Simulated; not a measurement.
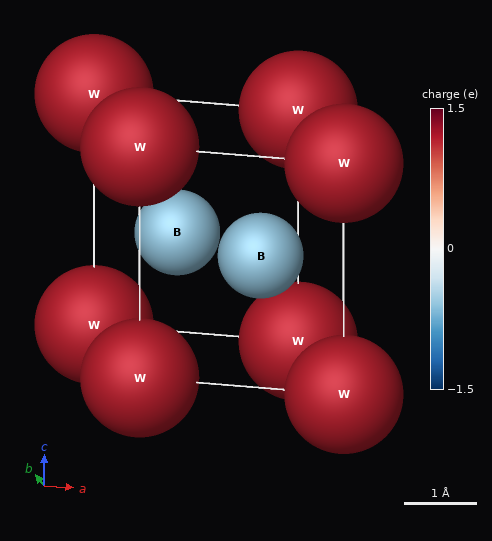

An orthographic spheres-only view of the structure, slightly off an axis. One simulation cell is framed, with atoms on its boundary repeated. The atoms of this B2W cell are coloured by their Bader charge.

Setup: DFT r2SCAN, scalar-relativistic, plane waves, PAW; a cutoff energy of 500 eV, k-grid 18×18×12, Gaussian smearing of 0.1 eV, no spin polarisation.

Interpret the colouring.

Most positive: W; most negative: B. Charges: about B -0.6 e; W +1.2 e.

It derives from a structure as deposited in the Crystallography Open Database. Earlier steps of the study may have refined or changed the cell and positions. It went into a calculation with the program.

A run of the r2SCAN single point behind this took 2.6 min on one thread of Intel Xeon at 2.5 GHz (Skylake/Cascade Lake). Shared host; development build.
